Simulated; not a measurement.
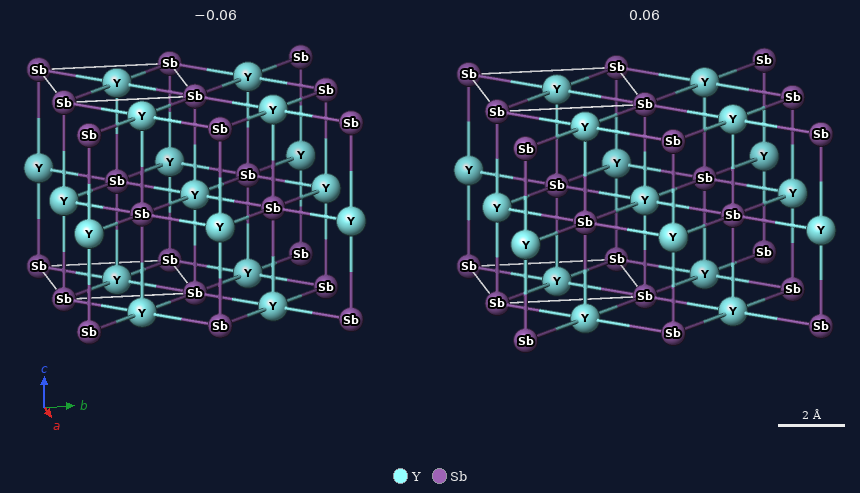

Solid YSb (set up in Fm-3m), under biaxial strain in the a–b plane (c relaxed, atoms fixed by symmetry), with energies (extrapolated to zero smearing) counted from the relaxed crystal, which is the row at zero; the cubic crystal is set up in a tetragonal cell with a = a(cubic)/√2 and c = a(cubic). The picture shows the first and the last member. A ball-and-stick model of the cell of the calculation, repeated 2 × 2 × 1 with one cell outlined, seen slightly off an axis.

Computed with an electronic-structure code: DFT PBEsol, scalar-relativistic, plane waves, PAW. (plane-wave cutoff 420 eV; k-point mesh 12 × 12 × 10; occupations gaussian; smearing width 0.1 eV; no spin polarisation; force threshold 0.008 eV/Å)

```csv
strain,energy (meV/atom),a (Å),c (Å)
−0.06,140.51,4.066,6.194
−0.04,57.89,4.152,6.169
−0.02,13.45,4.239,6.143
0.0,0.00,4.325,6.117
0.02,?,?,?
0.04,43.55,4.498,6.066
0.06,91.19,4.585,6.043
```

### Estimate the missing row from the others, and compare with the calculation.

A parabola through three neighbouring rows (0.0, 0.04, 0.06) gives, with Lagrange weights, (0.3333)(0.00) + (1.0000)(43.55) + (−0.3333)(91.19) = 13.16 meV/atom. The calculation gives 11.74 meV/atom (a = 4.412 Å, c = 6.091 Å). The estimate is 1.42 meV/atom too high. From the first member to the last: Sb–Y 2.875 → 3.242 Å, Sb–Y 3.097 → 3.021 Å.

The whole series:

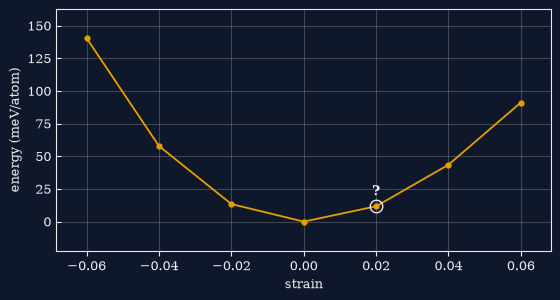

Whether another phase lies lower wasn't checked.

Wall-clock times with 4 atoms in the input, where recorded: PBEsol single point, 15 s on one thread of Intel Xeon 6975P-C (Granite Rapids); PBEsol cell relaxation (6 runs), 2.8 to 3.3 min each on one thread of Arm Neoverse V2. Launch command: `dft run input.yaml --threads 1 --pin off --max-ram 2560MiB --backend cpu --events-out ev --progress --plain --runs-dir out`. The times give a sense of scale, and aren't a controlled comparison. The hosts were shared with other jobs. The program was a development build.
